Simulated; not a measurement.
**Run report: ZnO, geometry relaxation (part 2 of 3)**

ZnO (slab, 24 atoms in the cell); DFT PBE+D3(BJ), scalar-relativistic, plane waves, PAW, no spin polarisation; cutoff 420 eV, 3×3×1 k-mesh, Gaussian smearing of 0.05 eV. The structure derives from an entry of the Crystallography Open Database. The input holds or restrains some coordinates. It belongs to a series of runs on one base structure; here: clean slab, lower planes held.

Geometry of the input (Å; fractional positions):
```
6.5095  0.0000  0.0000
0.0000  5.2564  0.0000
0.0000  0.0000  22.5769
Zn 0.5000  0.9984  0.3543
Zn 0.0000  0.9984  0.3543
O  0.5000  0.6195  0.3543
O  0.0000  0.6195  0.3543
Zn 0.7500  0.4984  0.3960
Zn 0.2500  0.4984  0.3960
O  0.7500  0.1195  0.3960
O  0.2500  0.1195  0.3960
Zn 0.7500  0.9984  0.4792
Zn 0.2500  0.9984  0.4792
O  0.7500  0.6195  0.4792
O  0.2500  0.6195  0.4792
Zn 0.0000  0.4984  0.5208
Zn 0.5000  0.4984  0.5208
O  0.0000  0.1195  0.5208
O  0.5000  0.1195  0.5208
Zn 0.0000  0.9984  0.6040
Zn 0.5000  0.9984  0.6040
O  0.0000  0.6195  0.6040
O  0.5000  0.6195  0.6040
Zn 0.2500  0.4984  0.6457
Zn 0.7500  0.4984  0.6457
O  0.2500  0.1195  0.6457
O  0.7500  0.1195  0.6457
```

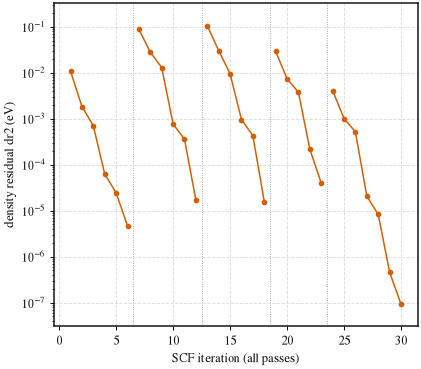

**Figure 1.** Convergence of the self-consistent field: density residual dr2 against the SCF iteration. The dotted lines part the SCF passes of the relaxation: geometry steps, rejected trials and re-solves on a re-selected basis. The 5 passes take 5 to 7 iterations each, 30 in all.

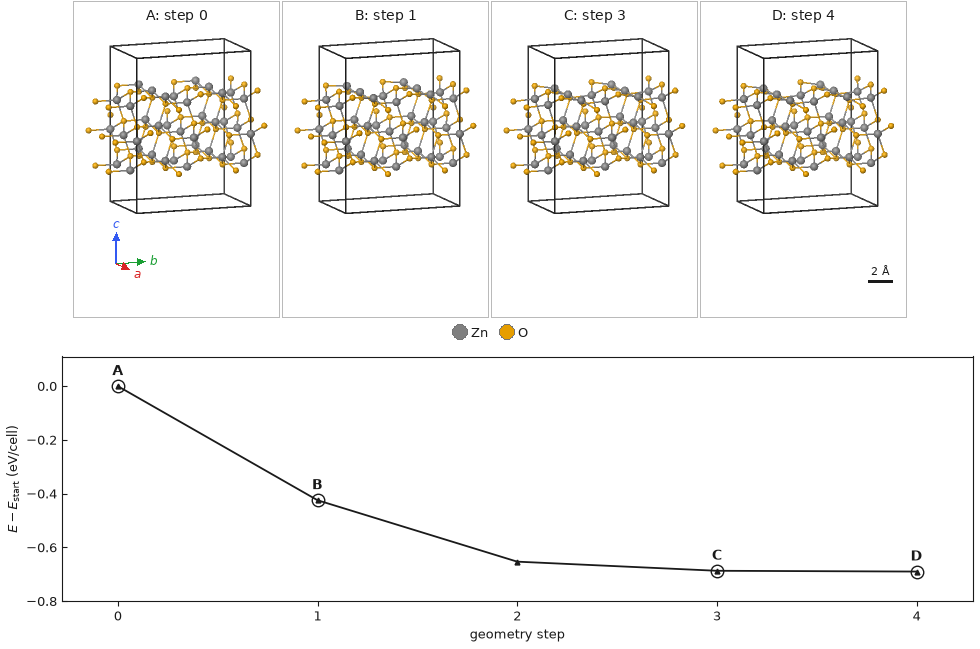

**Figure 2.** Frames of the restrained relaxation (ball-and-stick view of the 1 × 2 repeat of the cell, with the vacuum cut short (origin shifted), with bonded neighbours outside it, seen slightly off an axis) above the curves, on which the letters mark them (the first geometry is step 0 here and step 1 in the log).

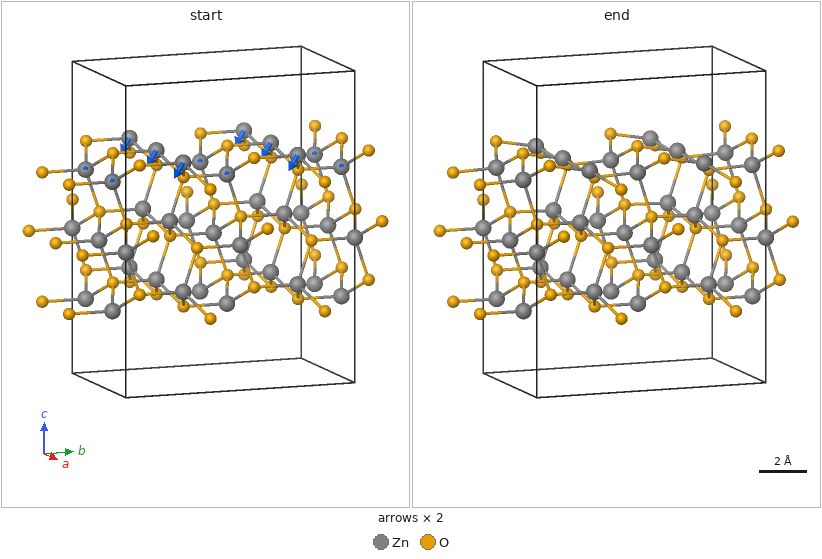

**Figure 3.** Before (left) and after (right) the restrained relaxation, at one scale (ball-and-stick view of the 1 × 2 repeat of the cell, with the vacuum cut short (origin shifted), with bonded neighbours outside it, seen slightly off an axis). The blue arrows give the displacements, magnified 2 times. After 4 geometry steps the energy has fallen by 0.690 eV per cell of the calculation. Largest force component left free by the constraints: 1.4 eV/Å at the start, 0.021 eV/Å at the end. The largest moves, 0.40 Å, are those of Zn21 and Zn22. By element the largest moves are Zn 0.40 Å, O 0.05 Å. The cell stays as it was. Among the contacts that change: Zn21–O23 1.991 → 1.859 Å, O15–Zn17 1.984 → 2.079 Å, Zn13–O19 1.984 → 2.046 Å, O19–Zn21 1.984 → 1.928 Å. Among the angles that change: Zn13–O19–Zn21 110.2° → 99.3°, O19–Zn22–O24 108.7° → 118.8°, Zn17–O19–Zn21 108.7° → 114.8°. (Atoms are counted from 1 in the order of the input.)

```
WARN: The output density's exchange-correlation potential varies sharply where the density is thin. Do not read a vacuum level from v_tot or v_xc, or from such a field of the output density. On a cell that repeats whose density bears no net charge and no dipole along the vacuum's axis use v_es (v_loc + v_h of the components); under efield.dipole_correction with no amplitude use v_es + v_field, which holds any external_charges[].barrier, or the levels of the report's work_function block, which leave it out; under a non-zero efield.amplitude the vacuum is tilted and has no level; on a cell that repeats and bears such a dipole with no correction it is tilted too, and efield.dipole_correction with no amplitude gives each side of its ramp a level where efield: is served; in a cell that repeats whose density bears a net charge (total_charge, or a fill off its count) it is curved and has none; of a slab under crystal.periodic whose density bears no net charge use v_es, which has a level on each side, short of where the two are joined; of another it falls or rises all the way out and has none; of a slab beside external_charges read slab_vacuum_level instead, which it has where they leave it neutral. The grid or the basis barely resolves most such structure, and the values can differ between equally converged runs; as a rule a tighter scf.convergence.dr2_threshold does not remove it. Where the density itself ripples (under the LDA too) a higher basis.ecutwfc lessens it. The files hold the spikes' plane waves up to the density's cutoff. Files: v_tot_of_output_density and the like, and their columns of v_z.tsv (output.write_potential); v_xc_of_output_density and the like, and their columns of v_comp_z.tsv (output.write_potential_components). Measured: with its Gaussian average of σ = 0.25 Å subtracted twice, the exchange-correlation potential is over 0.1 eV at 108 of the grid points where the equally averaged density (valence and model cores) is under 1e-3 e/Å³, and 0.213 eV at the most among them, at an averaged density of 2.2e-7 e/Å³. The input density's (outcome.potential() and, of a run that writes arrays, v_tot and v_xc) is over 0.1 eV, so measured, at 15 points of its own thin density, 0.121 eV at the most. See output.write_potential in the manual, Limitations
SCF converged after 7 iterations
Free energy (F): -46641.808200 eV
Harris-Foulkes:  -46641.808200 eV  (|F-HF|=3.64e-8)
Internal energy: -46641.808200 eV  (E = F + TS)
E sigma→0 (E₀):  -46641.808200 eV
Fermi energy:    -0.303950 eV
Dipole field:    D = -0.027132 V/Å  (p = -0.115832 e·Å, saw-weighted, corrected)
Work function:   Φ+ = 5.3474 eV   Φ− = 4.7348 eV
Levels:          The Fermi level and band energies are counted from a zero that moves with the ramp; work functions are not
--- Per-component energies (eV) ---
  E_band       = -1355.018866
  E_kinetic    = 3659.115978
  E_local      = -215913.183576  (includes V_loc(G=0)·N_el)
  E_nonlocal   = 8003.985407
  E_hartree    = 104946.292316
  E_xc         = -2515.783539
  E_vxc        = -1733.183442  (∫ρ·V_xc dr)
  E_paw        = -23875.034584  (= ΣΔE_a)
  E_vpaw       = -5264.195860  (= ΣTr[D̂ρ^β])
  E_aug_tail   = 0.024967  (compensation charges beyond the density's cutoff)
  E_efield     = 0.001571  (sawtooth field / dipole correction)
  E_vefield    = -0.217878  (∫n·V_field dr)
  E_ewald      = 79056.844532
  E_disp       = -4.071272  (pairwise vdW)
  E_smearing   = -0.000000  (= −TS)
  E_closure    = -0.000000  (closes the sum)
  Σ components = -46641.808200   (vs F -46641.808200, Δ=0.00e0)
--- Forces (eV/Å), atoms counted from 1 ---
  atom   1  Zn    -0.00000000    -1.34145951     1.13225764
  atom   2  Zn    -0.00000000    -1.34145951     1.13225764
  atom   3  O      0.00000000     0.71303435     0.13631240
  atom   4  O      0.00000000     0.71303435     0.13631240
  atom   5  Zn     0.00000000     0.66581259    -0.85527781
  atom   6  Zn     0.00000000     0.66581259    -0.85527781
  atom   7  O      0.00000000     0.06525965    -0.97477809
  atom   8  O      0.00000000     0.06525965    -0.97477809
  atom   9  Zn     0.00000000    -0.15948179     0.31153848
  atom  10  Zn     0.00000000    -0.15948179     0.31153848
  atom  11  O     -0.00000000     0.05066900     0.25145039
  atom  12  O     -0.00000000     0.05066900     0.25145039
  atom  13  Zn     0.00000000     0.00938289     0.00748052
  atom  14  Zn     0.00000000     0.00938289     0.00748052
  atom  15  O      0.00000000     0.00375854     0.00070782
  atom  16  O      0.00000000     0.00375854     0.00070782
  atom  17  Zn    -0.00000000    -0.00604201     0.01855216
  atom  18  Zn    -0.00000000    -0.00604201     0.01855216
  atom  19  O      0.00000000     0.00846109    -0.02134638
  atom  20  O      0.00000000     0.00846109    -0.02134638
  atom  21  Zn    -0.00000000    -0.01098100     0.01092730
  atom  22  Zn    -0.00000000    -0.01098100     0.01092730
  atom  23  O      0.00000000     0.00162140    -0.01780710
  atom  24  O      0.00000000     0.00162140    -0.01780710
  max |Σ_I F_I| component: 7.04e-5 eV/Å
--- Band table (eV) ---
  k-point 0: bands = ["-18.9421", "-18.7804", "-18.5546", "-18.5194", "-18.4392", "-18.1867", "-18.0864", "-17.9873", "-17.5785", "-17.4230", "-17.0218", "-16.8434", "-7.1506", "-6.9902", "-6.9845", "-6.9701", "-6.9544", "-6.9392", "-6.8144", "-6.7994", "-6.7868", "-6.6660", "-6.6156", "-6.5852", "-6.5690", "-6.5515", "-6.5467", "-6.4710", "-6.3583", "-6.3482", "-6.3367", "-6.2891", "-6.2731", "-6.2659", "-6.2323", "-6.1997", "-6.1965", "-6.1620", "-6.1158", "-6.0946", "-6.0703", "-6.0234", "-5.9874", "-5.9662", "-5.8759", "-5.8134", "-5.7189", "-5.6829", "-5.6730", "-5.6569", "-5.6088", "-5.5905", "-5.5721", "-5.5683", "-5.5060", "-5.5031", "-5.4761", "-5.4694", "-5.4251", "-5.4101", "-5.3701", "-5.3313", "-5.3147", "-5.2802", "-5.1170", "-5.0156", "-5.0153", "-4.9951", "-4.9661", "-4.9658", "-4.9551", "-4.9245", "-4.9158", "-4.9144", "-4.7479", "-4.7113", "-4.5937", "-4.5034", "-4.4982", "-4.0569", "-4.0388", "-4.0127", "-3.7725", "-3.7507", "-3.6564", "-3.6202", "-3.4841", "-3.2320", "-3.0112", "-2.7603", "-2.6665", "-2.5617", "-2.4812", "-2.3619", "-2.2828", "-2.0278", "-1.9195", "-1.8711", "-1.7514", "-1.5839", "-1.4332", "-1.3838", "-1.3431", "-1.3298", "-1.1461", "-1.0126", "-0.7774", "-0.6583", "0.0504", "1.1527", "2.6831", "2.7700", "4.1058", "4.2466", "4.4396", "4.8064", "4.8207", "4.8673", "5.2660", "5.4677", "5.4845", "5.6920", "6.1344", "6.2490", "6.3594", "6.6820", "6.6895", "7.0158", "7.0453", "7.1144", "7.1170", "7.3096"]
  k-point 1: bands = ["-18.8353", "-18.7488", "-18.5240", "-18.4978", "-18.4213", "-18.2063", "-18.1869", "-17.9975", "-17.6160", "-17.4157", "-17.0440", "-16.8340", "-7.2184", "-7.1626", "-7.1088", "-7.0018", "-6.9645", "-6.9605", "-6.9556", "-6.9465", "-6.9327", "-6.8524", "-6.7362", "-6.7345", "-6.6670", "-6.6593", "-6.5289", "-6.4872", "-6.4397", "-6.4077", "-6.3770", "-6.3620", "-6.3257", "-6.3038", "-6.2908", "-6.2731", "-6.2424", "-6.2266", "-6.2065", "-6.1313", "-6.1215", "-6.0478", "-6.0303", "-6.0213", "-6.0026", "-5.9648", "-5.9148", "-5.8288", "-5.8156", "-5.7534", "-5.7348", "-5.7254", "-5.6247", "-5.5939", "-5.5682", "-5.5644", "-5.4720", "-5.3930", "-5.3786", "-5.3640", "-5.2920", "-5.2425", "-5.2296", "-5.2210", "-5.1668", "-5.0981", "-5.0519", "-5.0358", "-4.9914", "-4.9758", "-4.9212", "-4.8846", "-4.6564", "-4.6551", "-4.5426", "-4.5268", "-4.4656", "-4.3023", "-4.2439", "-4.1818", "-3.9759", "-3.7768", "-3.2638", "-3.1160", "-3.0901", "-2.8580", "-2.8493", "-2.7952", "-2.7197", "-2.6542", "-2.4976", "-2.3653", "-2.3443", "-2.3330", "-2.2185", "-2.1395", "-2.0658", "-2.0419", "-1.8794", "-1.8166", "-1.6670", "-1.6412", "-1.5771", "-1.3228", "-1.1690", "-1.0647", "-0.9802", "-0.8215", "1.2120", "1.9936", "3.0125", "3.0677", "3.7993", "4.1872", "4.2904", "4.6286", "4.7856", "4.8003", "4.8441", "5.1585", "5.2218", "5.4568", "5.6526", "5.9849", "6.1064", "6.1081", "6.4065", "6.8018", "7.1138", "7.3585", "7.4514", "7.5440"]
  k-point 2: bands = ["-18.8536", "-18.7158", "-18.6622", "-18.5839", "-18.3815", "-18.2576", "-18.0544", "-18.0018", "-17.5403", "-17.4626", "-16.9782", "-16.8891", "-7.0626", "-7.0477", "-7.0195", "-7.0075", "-6.9643", "-6.8370", "-6.8149", "-6.7346", "-6.7262", "-6.6581", "-6.6315", "-6.5940", "-6.5706", "-6.5526", "-6.4737", "-6.4469", "-6.4068", "-6.3592", "-6.3312", "-6.3161", "-6.2996", "-6.2776", "-6.2612", "-6.2510", "-6.2447", "-6.1931", "-6.1564", "-6.0949", "-6.0911", "-6.0628", "-5.9867", "-5.8885", "-5.7889", "-5.7836", "-5.7680", "-5.7120", "-5.6769", "-5.6372", "-5.6237", "-5.6077", "-5.5969", "-5.5743", "-5.5238", "-5.4617", "-5.3907", "-5.3727", "-5.3478", "-5.3346", "-5.3282", "-5.3018", "-5.2655", "-5.2076", "-5.1140", "-5.0748", "-5.0500", "-5.0471", "-5.0269", "-5.0152", "-5.0063", "-4.9419", "-4.9259", "-4.7911", "-4.7851", "-4.6640", "-4.5854", "-4.5450", "-4.3869", "-4.1590", "-4.1204", "-3.9920", "-3.7078", "-3.6912", "-3.4902", "-3.3722", "-3.2906", "-3.1228", "-3.0951", "-3.0510", "-2.8979", "-2.7088", "-2.5682", "-2.3068", "-2.1524", "-2.0761", "-2.0176", "-1.8765", "-1.8352", "-1.6104", "-1.6027", "-1.4576", "-1.4107", "-1.3173", "-1.2613", "-1.2220", "-1.1428", "-1.0411", "0.8606", "1.7307", "2.0045", "3.0606", "3.0808", "3.8078", "4.5157", "4.8737", "5.2810", "5.4087", "5.7773", "5.8126", "5.8402", "6.1467", "6.3185", "6.4973", "6.5193", "6.6208", "6.8376", "6.9110", "7.0488", "7.1184", "7.2628", "7.2831"]
  k-point 3: bands = ["-18.7605", "-18.6887", "-18.6044", "-18.5640", "-18.3692", "-18.2619", "-18.1388", "-18.0437", "-17.5671", "-17.4670", "-16.9929", "-16.8879", "-7.1317", "-7.0958", "-7.0756", "-7.0425", "-7.0127", "-6.9688", "-6.9577", "-6.9074", "-6.8956", "-6.8454", "-6.7630", "-6.6840", "-6.6615", "-6.5840", "-6.5776", "-6.4974", "-6.4849", "-6.4441", "-6.4199", "-6.3907", "-6.3589", "-6.3433", "-6.3383", "-6.2673", "-6.2531", "-6.2462", "-6.2120", "-6.2015", "-6.1860", "-6.1256", "-6.1079", "-6.0441", "-5.9755", "-5.9235", "-5.8933", "-5.8356", "-5.7764", "-5.7285", "-5.6904", "-5.6688", "-5.5794", "-5.5793", "-5.5453", "-5.5364", "-5.4523", "-5.3905", "-5.3736", "-5.3536", "-5.3285", "-5.3091", "-5.2255", "-5.1984", "-5.1778", "-5.1182", "-5.1041", "-5.0739", "-5.0055", "-5.0036", "-4.9547", "-4.9231", "-4.5300", "-4.4693", "-4.3924", "-4.2697", "-4.1507", "-4.1423", "-4.0495", "-3.9446", "-3.8150", "-3.6827", "-3.4662", "-3.4562", "-3.0360", "-2.9895", "-2.9630", "-2.9493", "-2.7105", "-2.6708", "-2.6406", "-2.5165", "-2.4769", "-2.4244", "-2.4024", "-2.0902", "-2.0350", "-1.9799", "-1.8791", "-1.8295", "-1.8289", "-1.6299", "-1.4949", "-1.4838", "-1.3209", "-1.2617", "-1.2152", "-1.1227", "1.5874", "2.3765", "2.4814", "3.4091", "3.5533", "3.9824", "4.3503", "4.5718", "5.0532", "5.0953", "5.2951", "5.3900", "5.6129", "5.7588", "5.8889", "6.3022", "6.4472", "6.5606", "6.7039", "6.7924", "6.9858", "7.1748", "7.2483", "7.5371"]
--- Relaxed structure (5 steps of the walk, 5 accepted, 0 SCFs on fresh bases) ---
  F+E_penalty+E_count = -46641.80819990 eV   max|allowed force component| = 2.135e-2 eV/Å
  atoms:
    - { symbol: Zn, position: [0.5, 0.9983827815999999, 0.3543437455] }
    - { symbol: Zn, position: [0.0, 0.9983827815999999, 0.3543437455] }
    - { symbol: O, position: [0.5, 0.6195172183999998, 0.3543437455] }
    - { symbol: O, position: [0.0, 0.6195172183999998, 0.3543437455] }
    - { symbol: Zn, position: [0.75, 0.4983827816, 0.3959598181999999] }
    - { symbol: Zn, position: [0.25, 0.4983827816, 0.3959598181999999] }
    - { symbol: O, position: [0.75, 0.1195172184, 0.3959598181999999] }
    - { symbol: O, position: [0.25, 0.1195172184, 0.3959598181999999] }
    - { symbol: Zn, position: [0.75, 0.9983827815999999, 0.4791919636] }
    - { symbol: Zn, position: [0.25, 0.9983827815999999, 0.4791919636] }
    - { symbol: O, position: [0.75, 0.6195172183999998, 0.4791919636] }
    - { symbol: O, position: [0.25, 0.6195172183999998, 0.4791919636] }
    - { symbol: Zn, position: [7.396624412701737e-36, 0.4942166930074597, 0.5178456176820598] }
    - { symbol: Zn, position: [0.5, 0.4942166930074597, 0.5178456176820598] }
    - { symbol: O, position: [5.5474683095263025e-36, 0.11697746839267831, 0.5200889424571484] }
    - { symbol: O, position: [0.5, 0.11697746839267831, 0.5200889424571484] }
    - { symbol: Zn, position: [1.4793248825403473e-35, 0.9960886848843901, 0.6077703408575093] }
    - { symbol: Zn, position: [0.5, 0.9960886848843901, 0.6077703408575093] }
    - { symbol: O, position: [2.9586497650806947e-35, 0.6180923193826914, 0.6037637889451486] }
    - { symbol: O, position: [0.5, 0.6180923193826914, 0.6037637889451486] }
    - { symbol: Zn, position: [0.25, 0.45907290785542443, 0.6306712376620853] }
    - { symbol: Zn, position: [0.75, 0.45907290785542443, 0.6306712376620853] }
    - { symbol: O, position: [0.25, 0.11074806466083569, 0.6450186525277097] }
    - { symbol: O, position: [0.75, 0.11074806466083569, 0.6450186525277097] }
```

A run of the PBE+D3(BJ) relaxation behind this (24 atoms in its input) took 73 s of wall time on 4 threads of AMD EPYC 7R43 (Zen 3), with a peak memory of 2 GiB. The command was `dft run input.yaml --threads 4 --pin off --max-ram 10240MiB --backend cpu --events-out ev --progress --plain --runs-dir out`. The host was shared with other jobs. The program was a development build.
